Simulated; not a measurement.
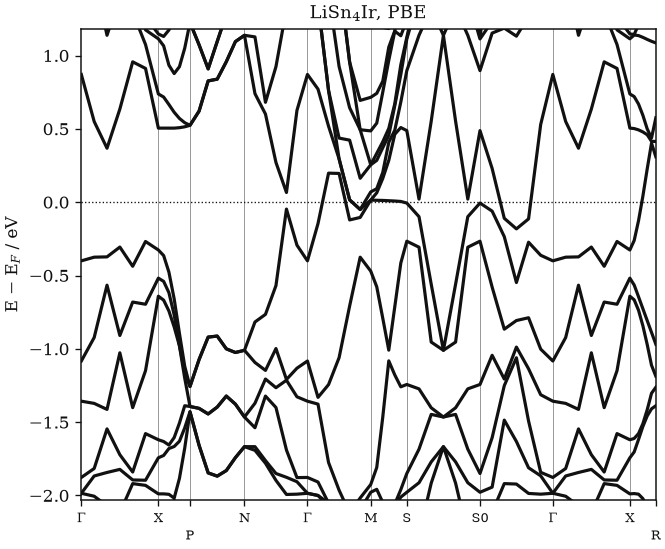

Source: calculation with the program.

Band structure. Energies are counted from the Fermi level. The path runs straight from each named point to the next. The path has few k points, so lines between them are rough.

Input of the run:

```
crystal:
  lattice:
    - [0.0, 6.613575, 0.0]
    - [6.613575, 0.0, 0.0]
    - [3.306787, 3.306787, -5.692383]
  atoms:
    - { symbol: Ir, position: [0.25, 0.25, 0.5] }
    - { symbol: Ir, position: [0.75, 0.75, 0.5] }
    - { symbol: Li, position: [0.0, 0.0, 0.0] }
    - { symbol: Li, position: [0.5, 0.5, 0.0] }
    - { symbol: Sn, position: [0.7095, 0.5245, 0.266] }
    - { symbol: Sn, position: [0.5245, 0.0245, 0.266] }
    - { symbol: Sn, position: [0.0245, 0.2095, 0.266] }
    - { symbol: Sn, position: [0.2095, 0.7095, 0.266] }
    - { symbol: Sn, position: [0.7905, 0.2905, 0.734] }
    - { symbol: Sn, position: [0.9755, 0.7905, 0.734] }
    - { symbol: Sn, position: [0.4755, 0.9755, 0.734] }
    - { symbol: Sn, position: [0.2905, 0.4755, 0.734] }
  symmetry: { tolerance: 0.0003 }
kpoints:
  mp_grid: { grid: [6, 6, 6], shift: [0, 0, 0] }
  band_path:
    path:
      - [0.0, 0.0, 0.0]
      - [0.5, 0.5, 0.5]
      - [0.5, 0.5, 0.25]
      - [0.0, 0.5, 0.0]
      - [0.0, 0.0, 0.0]
      - [0.0, 0.0, -0.5]
      - [0.0, 0.3312692, -0.3343654]
      - [0.0, 0.6687308, 0.3343654]
      - [0.0, 0.0, 0.0]
      - [0.5, 0.5, 0.5]
      - [0.3312692, 0.6687308, 0.5]
    npoints: 6
magnetization:
  spin_polarized: false
scf:
  occupations: { method: fermi_dirac }
  lower_state_search: "off"
  max_iter: 200
hamiltonian:
  pseudopotentials: { kind: paw }
  xc: pbe
basis:
  ecutwfc: 420
  fft_grid_basis: typed
output:
  forces: true
  stress: true
  eigenvalues: true
  bader: true
  populations: true
  elf: true
  write_potential: true
  volumetric_format: npy
  dos:
    e_range: [-12, 8]
    de: 0.05
    projected: { site_lists: { Ir: [Ir], Li: [Li], Sn: [Sn] } }
checkpoint:
  read: saved_state
```

Question: Metal, semiconductor or insulator?

Answer: A metal: bands cross the Fermi level along this path.

Question: Which levels at X lie nearest to the Fermi level?

Answer: At X the nearest levels lie 0.33 eV below and 0.51 eV above the Fermi level.

Spin-orbit coupling is left out, which matters for Ir.

The run behind this (12 atoms in its input) took 3.5 min on one thread (processor not recorded). The program was a development build.
